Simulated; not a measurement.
```cif
data_structure
_symmetry_space_group_name_H-M 'P 1'
_symmetry_Int_Tables_number 1
_cell_length_a 2.5052
_cell_length_b 2.5052
_cell_length_c 26.8290
_cell_angle_alpha 90.000
_cell_angle_beta 90.000
_cell_angle_gamma 60.066
_cell_volume 145.92
loop_
_atom_site_label
_atom_site_type_symbol
_atom_site_fract_x
_atom_site_fract_y
_atom_site_fract_z
_atom_site_occupancy
B1 B 0.49989 0.49989 0.31682 1
N1 N 0.83341 0.83341 0.31682 1
B2 B 0.16893 0.15701 0.43992 1
N2 N 0.50233 0.49049 0.43991 1
B3 B 0.48856 0.48991 0.56330 1
N3 N 0.82215 0.82304 0.56327 1
C1 C 0.47622 0.47221 0.68308 1
O1 O 0.47588 0.47147 0.72533 1
```

The SCF solution may not be the lowest one.

These are results of an electronic-structure code, DFT PBE+D3(BJ), scalar-relativistic, plane waves, PAW, not measurements.

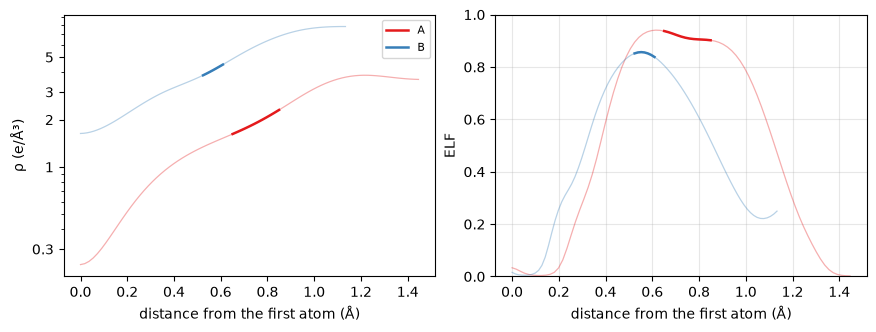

B3CN3O (slab). Valence pseudo-density and ELF along straight lines between neighbouring atoms. Thin, pale parts lie inside the atomic spheres.

Core electrons are frozen (PAW), and the valence fields are smoothed inside the atomic spheres.

**Which curve belongs to which contact (B–N and C–O)? The first atom named is at distance zero.**

Curve A: B–N (1.45 Å): the density is about 1.8 e/Å³ at the midpoint; the ELF peaks at about 0.95 between the atoms; a polar covalent bond. Curve B: C–O (1.13 Å): the density is about 4.1 e/Å³ at the midpoint; the ELF peaks at about 0.85 between the atoms (inside overlapping PAW spheres, so only a guide) (a multiple bond).

The PBE+D3(BJ) relaxation behind this (8 atoms in its input) needed 7.2 min (wall time) on one thread of Intel Xeon 6975P-C (Granite Rapids), with a peak memory of 0.55 GiB. Launch command: `dft run input.yaml --threads 1 --pin off --max-ram 2560MiB --backend cpu --events-out ev --progress --plain --runs-dir out`. The host was shared with other jobs. The program was a development build.
